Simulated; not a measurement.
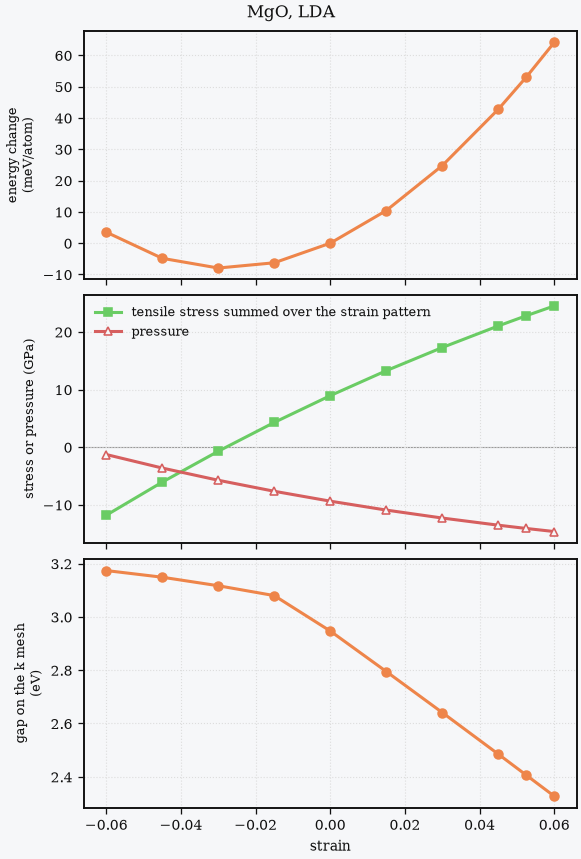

Plotted: energy change, tensile stress summed over the strain pattern, pressure and gap on the k mesh against strain for MgO, space group P-6m2 (No. 187).

Starting cell:
```yaml
crystal:
  lattice:
    - [2.93802, 0.00000, 0.00000]
    - [-1.46901, 2.54440, 0.00000]
    - [0.00000, 0.00000, 2.67968]
  atoms:
    - { symbol: Mg, position: [0.00000, 0.00000, 0.00000] }
    - { symbol: O, position: [0.33333, 0.66667, 0.50000] }
```

Method: homogeneous strain of a crystal along one Voigt pattern with engineering shear, fractional coordinates fixed, by plane-wave density functional theory with PAW datasets, free energies less that of the undisturbed cell, pressure positive in compression; scalar-relativistic. Level: LDA, no spin polarisation.

- wave cutoff: 420 eV
- k mesh: 9×9×8
- occupations: Gaussian
- smearing width: 0.05 eV
- k shift: (0, 0, 0) (mesh steps)
- start: as given
- strain pattern: (0, 1, 0, 0, 0, 0) (xx yy zz yz xz xy with engineering shear)

**Is the starting structure at a minimum along this coordinate?**

No: the energy falls towards negative values, so the start isn't a stationary minimum along this path.

**Where does the curve of the energy change have its lowest point?**

The lowest computed point is at strain −0.0300 (−7.94 meV/atom), and no other minimum shows.

Note: odd k mesh can miss points on the zone edge; reference crystal is not relaxed.

The computed values:

```json
{"strain": "-0.0600", "energy change (meV/atom)": "3.52", "tensile stress summed over the strain pattern (GPa)": "-11.8", "pressure (GPa)": "-1.3", "gap on the k mesh (eV)": "3.174"}
{"strain": "-0.0450", "energy change (meV/atom)": "-4.84", "tensile stress summed over the strain pattern (GPa)": "-6.1", "pressure (GPa)": "-3.6", "gap on the k mesh (eV)": "3.149"}
{"strain": "-0.0300", "energy change (meV/atom)": "-7.94", "tensile stress summed over the strain pattern (GPa)": "-0.7", "pressure (GPa)": "-5.7", "gap on the k mesh (eV)": "3.117"}
{"strain": "-0.0150", "energy change (meV/atom)": "-6.26", "tensile stress summed over the strain pattern (GPa)": "4.3", "pressure (GPa)": "-7.6", "gap on the k mesh (eV)": "3.080"}
{"strain": "0.0000", "energy change (meV/atom)": "0.00", "tensile stress summed over the strain pattern (GPa)": "8.9", "pressure (GPa)": "-9.4", "gap on the k mesh (eV)": "2.947"}
{"strain": "0.0150", "energy change (meV/atom)": "10.42", "tensile stress summed over the strain pattern (GPa)": "13.3", "pressure (GPa)": "-10.9", "gap on the k mesh (eV)": "2.795"}
{"strain": "0.0300", "energy change (meV/atom)": "24.78", "tensile stress summed over the strain pattern (GPa)": "17.3", "pressure (GPa)": "-12.3", "gap on the k mesh (eV)": "2.641"}
{"strain": "0.0450", "energy change (meV/atom)": "42.77", "tensile stress summed over the strain pattern (GPa)": "21.0", "pressure (GPa)": "-13.5", "gap on the k mesh (eV)": "2.485"}
{"strain": "0.0525", "energy change (meV/atom)": "53.05", "tensile stress summed over the strain pattern (GPa)": "22.8", "pressure (GPa)": "-14.1", "gap on the k mesh (eV)": "2.406"}
{"strain": "0.0600", "energy change (meV/atom)": "64.14", "tensile stress summed over the strain pattern (GPa)": "24.5", "pressure (GPa)": "-14.6", "gap on the k mesh (eV)": "2.327"}
```

Time and hardware: 10 of the runs behind this (LDA single point; inputs of 2 atoms) took 1.4 to 4.5 s of wall time each (median 3.1 s), on one thread (processor not recorded). The program was a development build.
